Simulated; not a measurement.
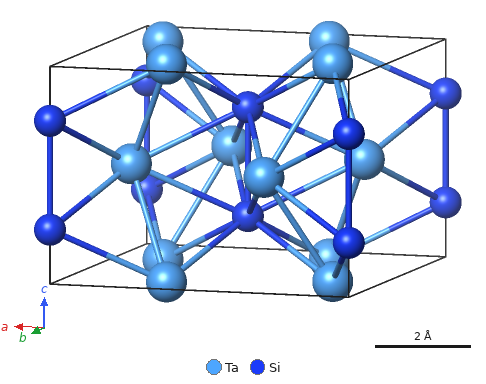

View from a general direction, drawn as a ball-and-stick model. Atoms at the boundary of the conventional unit cell (the box) are drawn once for each face, edge or corner they touch. Cell: a = 6.628 Å, b = 6.628 Å, c = 4.637 Å, α = 90.00°, β = 90.00°, γ = 90.00°.

Description:

- Chemical formula Ta₂Si.
- Symmetry: I4/mcm (No. 140), body-centred tetragonal lattice.
- With Z = 4, the cell contains 8 Ta, 4 Si.
- Counting atoms within bonding range gives coordination numbers of Ta 7 and Si 10. Some metal-metal contacts may not be counted.

Origin of the cell: a structure listed in the Materials Project. The cell was then strained or its atoms displaced on purpose. A calculation with the program used it as input.

At this level of theory the run's own cell isn't at rest (stretched, at -11 GPa), so its distances can differ from those at equilibrium, the more so the softer the solid.

Time and hardware: the PBEsol single point behind this (6 atoms in its input) took 4.2 s of wall time on 2 threads of AMD EPYC 9R45 (Zen 5), with a peak memory of 0.74 GiB. The host was shared, and the program was a development build.
